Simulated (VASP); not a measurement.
**In$_{2}$Ge$_{2}$O$_{7}$: dielectric calculation (part 2 of 2)**

The same run, continued: In$_{2}$Ge$_{2}$O$_{7}$ (C2/m, 11 atoms in the cell); Kohn-Sham DFT of a periodic cell, PBEsol, VASP PAW PBE potentials, recommended (VASP 6.6.1); cutoff 800 eV, 8×8×8 k-mesh, Gaussian smearing of 0.01 eV. The structure derives from an entry of the Crystallography Open Database. The run did not end well. It belongs to a series of runs on one base structure; here: grid = ENCUT=800 k=8x8x8 EDIFF=1e-08 PREC=Accurate LREAL=False SIGMA=0.01.

Geometry of the input (Å; fractional positions):
```
3.2950  -4.3600  0.0000
3.2950  4.3600  0.0000
-1.0208  0.0000  4.8027
In 0.6930  0.3070  0.5000
In 0.3070  0.6930  0.5000
Ge 0.7680  0.7680  0.0920
Ge 0.2320  0.2320  0.9080
O  0.0780  0.4020  0.7110
O  0.5980  0.9220  0.2890
O  0.9220  0.5980  0.2890
O  0.4020  0.0780  0.7110
O  0.5900  0.5900  0.7820
O  0.4100  0.4100  0.2180
O  0.0000  0.0000  0.0000
```

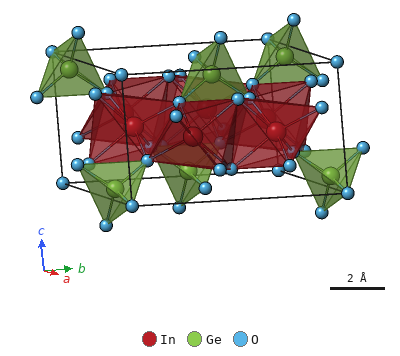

The input geometry (polyhedral view of the cell 2 times as large as that of the calculation, set on its symmetry axes, seen slightly off an axis; polyhedra are completed across the faces of the cell). An atom can appear more than once, as a periodic image.

### Parts of OUTCAR, continued
```
 k-point     1 :       0.0000    0.0000    0.0000
  band No.  band energies     occupation
      1     -19.6958      2.00000
      2     -19.4691      2.00000
      3     -19.4644      2.00000
      4     -19.4617      2.00000
      5     -19.4510      2.00000
      6     -19.4383      2.00000
      7     -19.1636      2.00000
      8     -19.1454      2.00000
      9     -19.1322      2.00000
     10     -19.1233      2.00000
     11     -15.4992      2.00000
     12     -13.9833      2.00000
     13     -13.3052      2.00000
     14     -13.2935      2.00000
     15     -13.1114      2.00000
     16     -13.1102      2.00000
     17     -13.0739      2.00000
     18      -8.6550      2.00000
     19      -8.5437      2.00000
     20      -8.5022      2.00000
     21      -8.4633      2.00000
     22      -8.4553      2.00000
     23      -8.4406      2.00000
     24      -8.4120      2.00000
     25      -8.3766      2.00000
     26      -8.3757      2.00000
     27      -8.0710      2.00000
     28      -4.1452      2.00000
     29      -3.7752      2.00000
     30      -1.9921      2.00000
     31      -0.9763      2.00000
     32      -0.9288      2.00000
     33      -0.7748      2.00000
     34       0.1659      2.00000
     35       0.2113      2.00000
     36       0.6054      2.00000
     37       0.9964      2.00000
     38       1.3416      2.00000
     39       1.7394      2.00000
     40       1.8283      2.00000
     41       2.1610      2.00000
     42       2.4890      2.00000
     43       2.5099      2.00000
     44       2.8107      2.00000
     45       2.8890      2.00000
     46       2.9041      2.00000
     47       3.0678      2.00000
     48       3.5566      2.00000
     49       5.8076      0.00000
     50      10.0474      0.00000
     51      11.2358      0.00000
     52      11.3629      0.00000
     53      11.6909      0.00000
     54      11.7566      0.00000
     55      12.3509      0.00000
     56      13.3732      0.00000
     57      13.9752      0.00000

 k-point     2 :       0.1250    0.0000    0.0000
  band No.  band energies     occupation
      1     -19.6970      2.00000
      2     -19.4674      2.00000
      3     -19.4646      2.00000
      4     -19.4616      2.00000
      5     -19.4516      2.00000
      6     -19.4381      2.00000
      7     -19.1630      2.00000
      8     -19.1459      2.00000
      9     -19.1328      2.00000
     10     -19.1226      2.00000
     11     -15.4581      2.00000
     12     -14.0935      2.00000
     13     -13.3284      2.00000
     14     -13.2550      2.00000
     15     -13.1703      2.00000
     16     -13.0816      2.00000
     17     -12.9929      2.00000
     18      -8.6538      2.00000
     19      -8.5548      2.00000
     20      -8.5382      2.00000
     21      -8.4982      2.00000
     22      -8.4700      2.00000
     23      -8.4109      2.00000
     24      -8.3813      2.00000
     25      -8.3677      2.00000
     26      -8.3376      2.00000
     27      -8.0684      2.00000
     28      -4.3040      2.00000
     29      -3.5989      2.00000
     30      -1.9568      2.00000
     31      -0.9683      2.00000
     32      -0.9176      2.00000
     33      -0.8244      2.00000
     34       0.0898      2.00000
     35       0.1704      2.00000
     36       0.7732      2.00000
     37       1.0110      2.00000
     38       1.3103      2.00000
     39       1.6903      2.00000
     40       1.8557      2.00000
     41       1.9806      2.00000
     42       2.4998      2.00000
     43       2.5753      2.00000
     44       2.8141      2.00000
     45       2.8522      2.00000
     46       2.9252      2.00000
     47       3.0478      2.00000
     48       3.4896      2.00000
     49       6.1235      0.00000
     50       9.9710      0.00000
     51      11.0973      0.00000
     52      11.5261      0.00000
     53      11.5907      0.00000
     54      11.7392      0.00000
     55      12.3582      0.00000
     56      13.3491      0.00000
     57      13.8816      0.00000

 k-point     3 :       0.2500    0.0000    0.0000
  band No.  band energies     occupation
      1     -19.6999      2.00000
      2     -19.4654      2.00000
      3     -19.4635      2.00000
      4     -19.4614      2.00000
      5     -19.4518      2.00000
      6     -19.4383      2.00000
      7     -19.1614      2.00000
      8     -19.1474      2.00000
      9     -19.1341      2.00000
     10     -19.1212      2.00000
     11     -15.3382      2.00000
     12     -14.3362      2.00000
     13     -13.3857      2.00000
     14     -13.2176      2.00000
     15     -13.1764      2.00000
     16     -13.0863      2.00000
     17     -12.8455      2.00000
     18      -8.6555      2.00000
     19      -8.6004      2.00000
     20      -8.5576      2.00000
     21      -8.5239      2.00000
     22      -8.4880      2.00000
     23      -8.4082      2.00000
     24      -8.3522      2.00000
     25      -8.3441      2.00000
     26      -8.2544      2.00000
     27      -8.0620      2.00000
     28      -4.5326      2.00000
     29      -3.3225      2.00000
     30      -1.8260      2.00000
     31      -1.0666      2.00000
     32      -0.9618      2.00000
     33      -0.7641      2.00000
     34      -0.0311      2.00000
     35       0.1323      2.00000
     36       0.8768      2.00000
     37       0.9878      2.00000
     38       1.3057      2.00000
     39       1.5380      2.00000
     40       1.8076      2.00000
     41       2.0388      2.00000
     42       2.4421      2.00000
     43       2.5215      2.00000
     44       2.7463      2.00000
     45       2.9374      2.00000
     46       2.9569      2.00000
     47       3.0312      2.00000
     48       3.3996      2.00000
     49       6.8336      0.00000
     50       9.7138      0.00000
     51      11.0057      0.00000
     52      11.1517      0.00000
     53      11.8373      0.00000
     54      11.8960      0.00000
     55      12.2715      0.00000
     56      13.3652      0.00000
     57      13.6587      0.00000

 k-point     4 :       0.3750    0.0000    0.0000
  band No.  band energies     occupation
      1     -19.7027      2.00000
      2     -19.4657      2.00000
      3     -19.4615      2.00000
      4     -19.4613      2.00000
      5     -19.4491      2.00000
      6     -19.4400      2.00000
      7     -19.1594      2.00000
      8     -19.1494      2.00000
      9     -19.1352      2.00000
     10     -19.1200      2.00000
     11     -15.1502      2.00000
     12     -14.6163      2.00000
     13     -13.4373      2.00000
     14     -13.2241      2.00000
     15     -13.1438      2.00000
     16     -13.0958      2.00000
     17     -12.7232      2.00000
     18      -8.6683      2.00000
     19      -8.6244      2.00000
     20      -8.5628      2.00000
     21      -8.5453      2.00000
     22      -8.5027      2.00000
     23      -8.4050      2.00000
     24      -8.3416      2.00000
     25      -8.3151      2.00000
     26      -8.1944      2.00000
     27      -8.0538      2.00000
     28      -4.7023      2.00000
     29      -3.0906      2.00000
     30      -1.6805      2.00000
     31      -1.1604      2.00000
     32      -0.9203      2.00000
     33      -0.6615      2.00000
     34      -0.1709      2.00000
     35       0.0650      2.00000
     36       0.4158      2.00000
     37       1.0723      2.00000
     38       1.3014      2.00000
     39       1.7597      2.00000
     40       1.8976      2.00000
     41       2.0692      2.00000
     42       2.3831      2.00000
     43       2.5160      2.00000
     44       2.5752      2.00000
     45       2.8851      2.00000
     46       2.9455      2.00000
     47       3.1684      2.00000
     48       3.3334      2.00000
     49       7.6554      0.00000
     50       9.2320      0.00000
     51      10.7358      0.00000
     52      11.1624      0.00000
     53      11.7949      0.00000
     54      12.1865      0.00000
     55      12.3429      0.00000
     56      13.2903      0.00000
     57      13.4250      0.00000

 k-point     5 :       0.5000    0.0000    0.0000
  band No.  band energies     occupation
      1     -19.7038      2.00000
      2     -19.4658      2.00000
      3     -19.4613      2.00000
      4     -19.4612      2.00000
      5     -19.4456      2.00000
      6     -19.4425      2.00000
      7     -19.1583      2.00000
      8     -19.1505      2.00000
      9     -19.1356      2.00000
     10     -19.1196      2.00000
     11     -14.9541      2.00000
     12     -14.8454      2.00000
     13     -13.4573      2.00000
     14     -13.2278      2.00000
     15     -13.1261      2.00000
     16     -13.1049      2.00000
     17     -12.6766      2.00000
     18      -8.6765      2.00000
     19      -8.6293      2.00000
     20      -8.5641      2.00000
     21      -8.5530      2.00000
     22      -8.5083      2.00000
     23      -8.4033      2.00000
     24      -8.3383      2.00000
     25      -8.3037      2.00000
     26      -8.1744      2.00000
     27      -8.0490      2.00000
     28      -4.7648      2.00000
     29      -2.9943      2.00000
     30      -1.6811      2.00000
     31      -1.0993      2.00000
     32      -0.7740      2.00000
     33      -0.6637      2.00000
     34      -0.2959      2.00000
     35      -0.0319      2.00000
     36       0.2010      2.00000
     37       1.0846      2.00000
     38       1.3145      2.00000
     39       1.9118      2.00000
     40       2.0028      2.00000
     41       2.2039      2.00000
     42       2.2574      2.00000
     43       2.3731      2.00000
     44       2.5362      2.00000
     45       2.8781      2.00000
     46       2.9365      2.00000
     47       3.2544      2.00000
     48       3.2764      2.00000
     49       8.2949      0.00000
     50       8.7074      0.00000
     51      10.6109      0.00000
     52      11.2608      0.00000
     53      11.6703      0.00000
     54      12.2881      0.00000
     55      12.6351      0.00000
     56      12.9504      0.00000
     57      13.4723      0.00000

 [... the levels of 18 k-points are left out ...]

 k-point    24 :       0.2500    0.0000    0.1250
  band No.  band energies     occupation
      1     -19.6998      2.00000
      2     -19.4655      2.00000
      3     -19.4637      2.00000
      4     -19.4615      2.00000
      5     -19.4524      2.00000
      6     -19.4383      2.00000
      7     -19.1614      2.00000
      8     -19.1475      2.00000
      9     -19.1340      2.00000
     10     -19.1211      2.00000
     11     -15.2964      2.00000
     12     -14.3089      2.00000
     13     -13.4547      2.00000
     14     -13.2511      2.00000
     15     -13.2044      2.00000
     16     -13.0842      2.00000
     17     -12.8307      2.00000
     18      -8.6444      2.00000
     19      -8.6089      2.00000
     20      -8.5510      2.00000
     21      -8.5268      2.00000
     22      -8.4979      2.00000
     23      -8.4134      2.00000
     24      -8.3689      2.00000
     25      -8.3495      2.00000
     26      -8.1465      2.00000
     27      -8.0617      2.00000
     28      -4.4893      2.00000
     29      -3.2963      2.00000
     30      -1.7977      2.00000
     31      -1.1706      2.00000
     32      -1.0835      2.00000
     33      -0.6843      2.00000
     34      -0.1509      2.00000
     35      -0.0133      2.00000
     36       0.8328      2.00000
     37       1.1125      2.00000
     38       1.4737      2.00000
     39       1.6305      2.00000
     40       1.6934      2.00000
     41       1.8598      2.00000
     42       2.3004      2.00000
     43       2.6253      2.00000
     44       2.8109      2.00000
     45       2.8794      2.00000
     46       3.0781      2.00000
     47       3.1169      2.00000
     48       3.4130      2.00000
     49       7.1565      0.00000
     50       9.7468      0.00000
     51      10.7875      0.00000
     52      11.0386      0.00000
     53      11.7458      0.00000
     54      11.9834      0.00000
     55      12.3501      0.00000
     56      13.5179      0.00000
     57      13.7584      0.00000

 [... further k-points ...]

------------------------ aborting loop because EDIFF is reached ----------------------------------------

  FORCE on cell =-STRESS in cart. coord.  units (eV):
  Direction    XX          YY          ZZ          XY          YZ          ZX
  --------------------------------------------------------------------------------------
  -------------------------------------------------------------------------------------
  Total        9.2250755      8.0282175      7.3029993      0.0000000      0.0000000     -0.7143764
  in kB      107.1082005     93.2120203     84.7918386      0.0000000      0.0000000     -8.2943024
  external PRESSURE =      95.0373531 kB  Pullay stress =       0.0000000 kB

 VOLUME and BASIS-vectors are now :
 -----------------------------------------------------------------------------
  energy-cutoff  :      800.00
  volume of cell :      137.99
      direct lattice vectors                 reciprocal lattice vectors
     3.295000000 -4.360000000  0.000000000     0.151745068 -0.114678899  0.032254410
     3.295000000  4.360000000  0.000000000     0.151745068  0.114678899  0.032254410
    -1.020846402  0.000000000  4.802704720     0.000000000  0.000000000  0.208216007

 POSITION                                       TOTAL-FORCE (eV/Angst)
 -----------------------------------------------------------------------------------
      2.78458     -1.68296      2.40135         0.000000      0.080723      0.000000
      2.78458      1.68296      2.40135         0.000000     -0.080723      0.000000
      4.96720      0.00000      0.44185        -0.786512      0.000000      0.106194
      0.60195      0.00000      4.36086         0.786512      0.000000     -0.106194
      0.85578      1.41264      3.41472        -0.002421      1.220248     -0.653720
      4.71338      1.41264      1.38798         0.002421      1.220248      0.653720
      4.71338     -1.41264      1.38798         0.002421     -1.220248      0.653720
      0.85578     -1.41264      3.41472        -0.002421     -1.220248     -0.653720
      3.08980      0.00000      3.75572        -0.337715      0.000000     -1.328155
      2.47936      0.00000      1.04699         0.337715      0.000000      1.328155
      0.00000      0.00000      0.00000         0.000000      0.000000      0.000000
 -----------------------------------------------------------------------------------
    total drift:                                0.000000     -0.000000     -0.000000

  FREE ENERGIE OF THE ION-ELECTRON SYSTEM (eV)
  ---------------------------------------------------
  free  energy   TOTEN  =       -70.4991721083 eV

  energy  without entropy=      -70.4991721083  energy(sigma->0) =      -70.49917211
```

### What the run reported

| quantity | value |
| --- | --- |
| outcome | stopped at the time limit |
| space group (tolerance 0.01 Å) | C2/m (12) |
| hardware | 1 thread of Intel Xeon @ 2.50GHz (Skylake/Cascade Lake), 64 GiB of memory available, shared host |
| wall time | 89 min |

The run was cut off by its time limit, so the output is incomplete.
